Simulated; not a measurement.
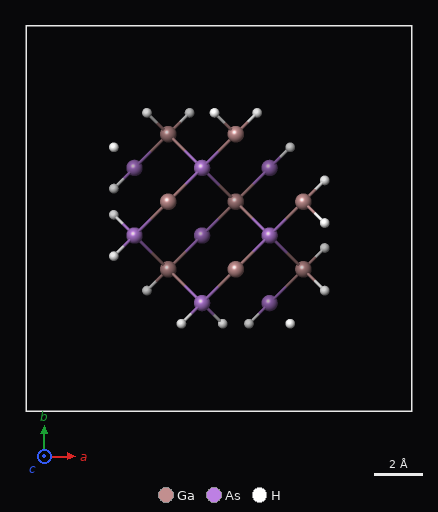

A wire of composition Ga4As4H9, before the relaxation. The picture is a ball-and-stick view of the cell of the calculation, with the vacuum cut short (origin shifted), seen along the c axis.

Case: wire along [0 0 1], 16 atoms a period, capped with H.

Computed with an electronic-structure code, DFT PBE, scalar-relativistic, plane waves, PAW.

The input:
```yaml
crystal:
  lattice:
    - [18.0, 0.0, 0.0]
    - [0.0, 18.3, 0.0]
    - [0.0, 0.0, 5.7453845737]
  atoms:
    - { symbol: Ga, position: [0.5390966286, 0.5384557003, 0.0] }
    - { symbol: As, position: [0.2997056047, 0.6169445606, 0.75] }
    - { symbol: As, position: [0.6188936366, 0.3029891194, 0.75] }
    - { symbol: As, position: [0.6188936366, 0.6169445606, 0.75] }
    - { symbol: Ga, position: [0.5390966286, 0.3814779797, 0.5] }
    - { symbol: Ga, position: [0.5390966286, 0.6954334209, 0.5] }
    - { symbol: As, position: [0.2997056047, 0.45996684, 0.25] }
    - { symbol: As, position: [0.6188936366, 0.45996684, 0.25] }
    - { symbol: Ga, position: [0.3795026127, 0.5384557003, 0.5] }
    - { symbol: Ga, position: [0.6986906445, 0.5384557003, 0.5] }
    - { symbol: As, position: [0.4592996206, 0.3029891194, 0.25] }
    - { symbol: As, position: [0.4592996206, 0.6169445606, 0.25] }
    - { symbol: Ga, position: [0.3795026127, 0.3814779797, 0.0] }
    - { symbol: Ga, position: [0.3795026127, 0.6954334209, 0.0] }
    - { symbol: Ga, position: [0.6986906445, 0.3814779797, 0.0] }
    - { symbol: As, position: [0.4592996206, 0.45996684, 0.75] }
    - { symbol: H, position: [0.250951582, 0.5689897841, 0.9027438935] }
    - { symbol: H, position: [0.250951582, 0.664899337, 0.5972561065] }
    - { symbol: H, position: [0.5701396138, 0.2550343429, 0.9027438935] }
    - { symbol: H, position: [0.6676476593, 0.2550343429, 0.5972561065] }
    - { symbol: H, position: [0.6676476593, 0.664899337, 0.9027438935] }
    - { symbol: H, position: [0.5894544021, 0.7449656571, 0.3422316364] }
    - { symbol: H, position: [0.4887388551, 0.7449656571, 0.6577683636] }
    - { symbol: H, position: [0.250951582, 0.5079216164, 0.0972561065] }
    - { symbol: H, position: [0.250951582, 0.4120120635, 0.4027438935] }
    - { symbol: H, position: [0.749048418, 0.5879879365, 0.3422316364] }
    - { symbol: H, position: [0.749048418, 0.4889234641, 0.6577683636] }
    - { symbol: H, position: [0.5080536434, 0.2550343429, 0.0972561065] }
    - { symbol: H, position: [0.4105455979, 0.2550343429, 0.4027438935] }
    - { symbol: H, position: [0.3291448392, 0.3319457435, 0.8422316364] }
    - { symbol: H, position: [0.3291448392, 0.7449656571, 0.1577683636] }
    - { symbol: H, position: [0.4298603862, 0.7449656571, 0.8422316364] }
    - { symbol: H, position: [0.749048418, 0.3319457435, 0.1577683636] }
    - { symbol: H, position: [0.749048418, 0.4310102159, 0.8422316364] }
basis:
  ecutwfc: 420
kpoints:
  mp_grid: { grid: [1, 1, 10] }
hamiltonian:
  xc: pbe
scf:
  occupations: { method: gaussian, width: 0.05 }
output:
  forces: true
  stress: true
  eigenvalues: true
  populations: true
  write_density: true
  write_potential: true
  elf: true
  volumetric_format: npy
relax:
  adjacent_minimum: "off"
  f_tol: 0.02
  max_steps: 45
  cell: { fix: [a, b, alpha, beta, gamma], stress_tol: 0.03 }
```

Run as
```bash
dft run input.yaml --threads 4 --pin off --max-ram 11264MiB --backend cpu --events-out ev --progress --plain --runs-dir out
```

Where does the relaxation end?

The energy falls by 2.054 eV per cell of the calculation in 11 accepted moves (12 points after the start). The largest force component goes from 0.96 to 0.013 eV/Å. The SCF was repeated once at an unchanged geometry on a basis and grid sized afresh for the cell, which shifted the energy by 13.0 meV per cell of the calculation at most. The largest moves relative to the centre of the atoms, 1.05 Å, are those of H31 and H33. Largest moves by element: H 1.05 Å, Ga 0.48 Å, As 0.29 Å. Along the periodic axis the drawn cell goes c 5.745 → 5.963 Å (+3.8 %). Some distances before and after: As2–Ga14 2.488 → 2.581 Å, As7–Ga9 2.488 → 2.550 Å, Ga5–As8 2.488 → 2.428 Å, As11–Ga13 2.488 → 2.527 Å. Among the angles between lasting bonds that change: As7–Ga13–As11 109.5° → 93.1°, H26–Ga10–H27 109.5° → 124.7°, Ga5–As3–Ga15 109.5° → 123.9°.

The end point in the same view:

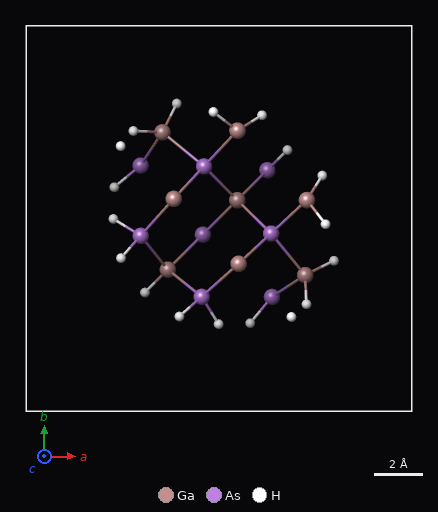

The PBE cell relaxation behind this (34 atoms in its input) took 7.7 min of wall time on 4 threads of Intel Xeon 6975P-C (Granite Rapids), with a peak memory of 5.8 GiB. The host was shared, so the time is rough. The program was a development build.
